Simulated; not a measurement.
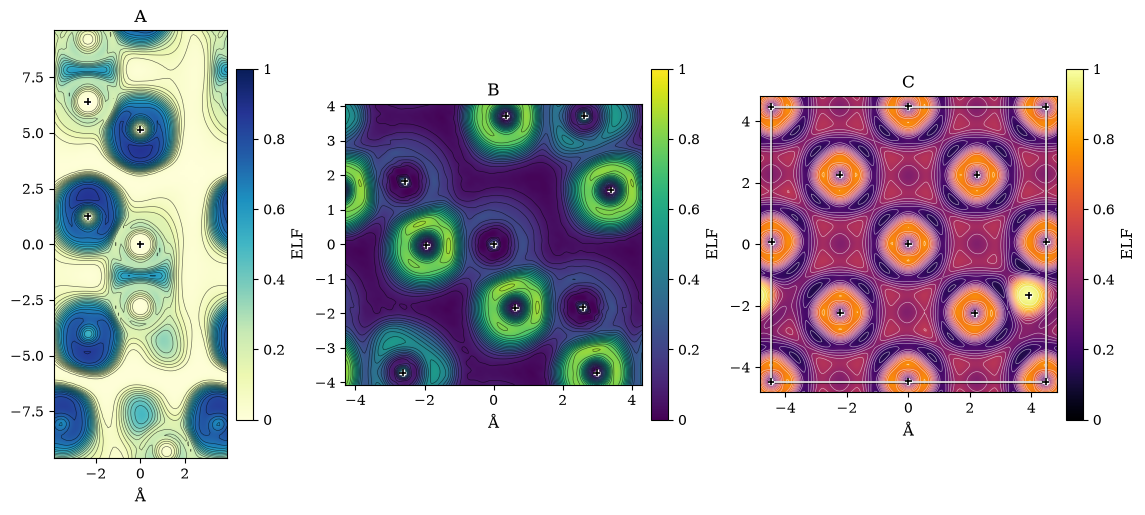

The electron localisation function of 3 systems, each on a plane through atoms (crosses mark nuclei in the plane).

The calculation used an electronic-structure code, DFT PBE, scalar-relativistic, plane waves, PAW.

System 1: Mo32H (cell with a defect), the (110) plane of the calculation cell. Computed without spin polarisation.

System 2: InSe, the (111) plane of the conventional cell. Space group P2₁/m.

```
In Se
1.0
    -2.04481    3.54172    0.00000
     0.00000    0.00000  -18.40302
    -2.04481   -3.54172    0.00000
In Se
4 4
Direct
  0.40669 0.82677 0.74002
  0.59331 0.32677 0.25998
  0.40669 0.67323 0.74002
  0.59331 0.17323 0.25998
  0.26009 0.39583 0.59342
  0.73991 0.89583 0.40658
  0.26009 0.10417 0.59342
  0.73991 0.60417 0.40658
```

System 3: Ga15BiN16 (cell with a defect), the (010) plane of the calculation cell. 

### Which map belongs to which system?

Panel A is system 2, InSe: the plane holds In and Se. In–Se (2.68 Å): the ELF is about 0.50 at the midpoint. Panel B is system 3, Ga15BiN16: the plane holds Bi, Ga and N. Ga–N (1.95 Å): the ELF peaks at about 0.85 in the valence shell of N, 0.7 Å from its nucleus, and is about 0.50 at the midpoint. Panel C is system 1, Mo32H: the plane holds Mo and H. Mo–H (1.84 Å): the ELF climbs to about 1 towards the hydrogen.

Wall times: PBE single point (8 atoms), 83 s on 2 threads of Intel Xeon at 2.5 GHz (Skylake/Cascade Lake); PBE relaxation (2 runs, 32 to 33 atoms), 70 s to 12 min each on 4 threads of Arm Neoverse V2. Each time covers all that its run computed. The hosts were shared, so the times are rough. The program was a development build.
